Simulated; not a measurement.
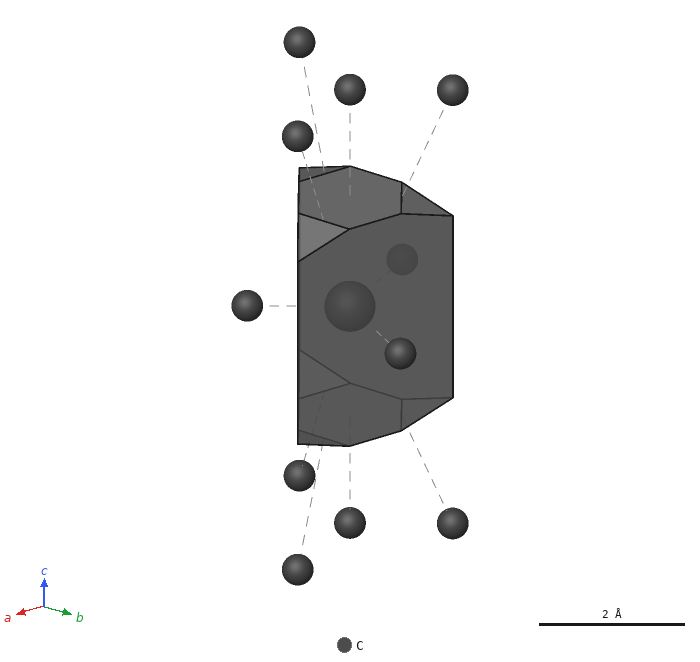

Voronoi cell (the region closer to this atom than to any other), computed from the atomic positions without radii. Central atom: C1 (2b) in C; faces take the colour of the neighbour behind them. Origin: coordinates from a relaxation with DFT r2SCAN, scalar-relativistic, plane waves, PAW.

C, space group P6_3/mmc (No. 194), a = 2.456 Å, b = 2.456 Å, c = 7.040 Å, α = 90.00°, β = 90.00°, γ = 120.00°

```csv
site,Wyckoff,x,y,z
C1,2b,0.0000,0.0000,0.2500
C2,2c,0.3333,0.6667,0.2500
```

Question: Give the Voronoi index ⟨n3,n4,n5,n6,…⟩ (numbers of faces with 3, 4, 5, 6 … edges).

Answer: 11 faces, index ⟨6,0,0,2,0,3⟩.

Question: What is the volume of this Voronoi cell?

Answer: 9.0 Å³, against a mean of 9.2 Å³ per atom in this structure.

Cost: the r2SCAN cell relaxation behind this (4 atoms in its input) needed 32 s (wall time) on one thread (processor not recorded). The program was a development build.
